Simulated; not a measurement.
ZnO

```cif
data_structure
_symmetry_space_group_name_H-M 'P 1'
_symmetry_Int_Tables_number 1
_cell_length_a 3.3802
_cell_length_b 5.8415
_cell_length_c 7.7511
_cell_angle_alpha 89.999
_cell_angle_beta 92.817
_cell_angle_gamma 90.000
_cell_volume 152.86
loop_
_atom_site_label
_atom_site_type_symbol
_atom_site_fract_x
_atom_site_fract_y
_atom_site_fract_z
_atom_site_occupancy
Zn1 Zn 0.00000 0.99502 0.25000 1
Zn2 Zn 0.50000 0.49502 0.25000 1
Zn3 Zn 0.00000 0.00498 0.75000 1
Zn4 Zn 0.50000 0.50498 0.75000 1
O1 O 0.00000 0.66113 0.75000 1
O2 O 0.50000 0.16113 0.75000 1
O3 O 0.00000 0.33887 0.25000 1
O4 O 0.50000 0.83887 0.25000 1
```

Space group C2/c (the run itself found P-1); a structure from a database of computed crystals, not necessarily the ambient phase; changed on purpose from its base cell (strained and moved within a subgroup); not relaxed (largest force 0.4 eV/Å); computed pressure about −6 GPa in this cell.

Computed with an electronic-structure code, DFT PBE, scalar-relativistic, plane waves, PAW.

Q: What will maps of the valence pseudo-density and electron localisation function show?

A: Zn–O (2.01 Å): ρ at the midpoint is about 0.56 e/Å³; the ELF peaks at about 0.85 in the valence shell of O, 0.6 Å from its nucleus, and is about 0.25 at the midpoint: no localised pair shows between them.

Q: Does the calculation give a band gap?

A: It is gapped, with a Kohn–Sham gap of 0.82 eV at the computed k-points (the band edges may lie off the mesh, which would make the gap smaller).

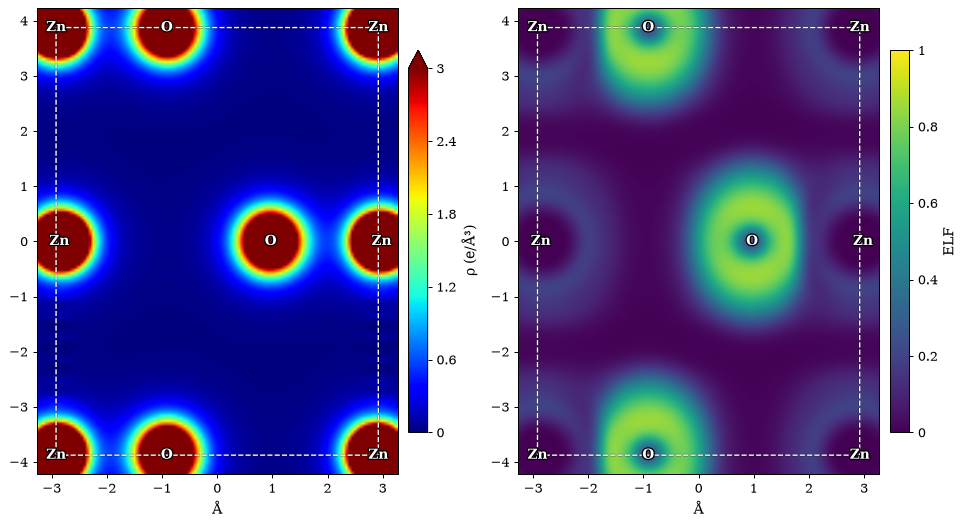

Computed valence pseudo-density and electron localisation function on the (100) plane of the conventional cell, in this order. 

Time and hardware: the PBE single point behind this (4 atoms in its input) took 40 s of wall time on one thread (processor not recorded). Launch command: `dft run input.yaml --threads 1 --pin off --max-ram 1331MiB --backend cpu --events-out ev --progress --plain --runs-dir out`. The program was a development build.
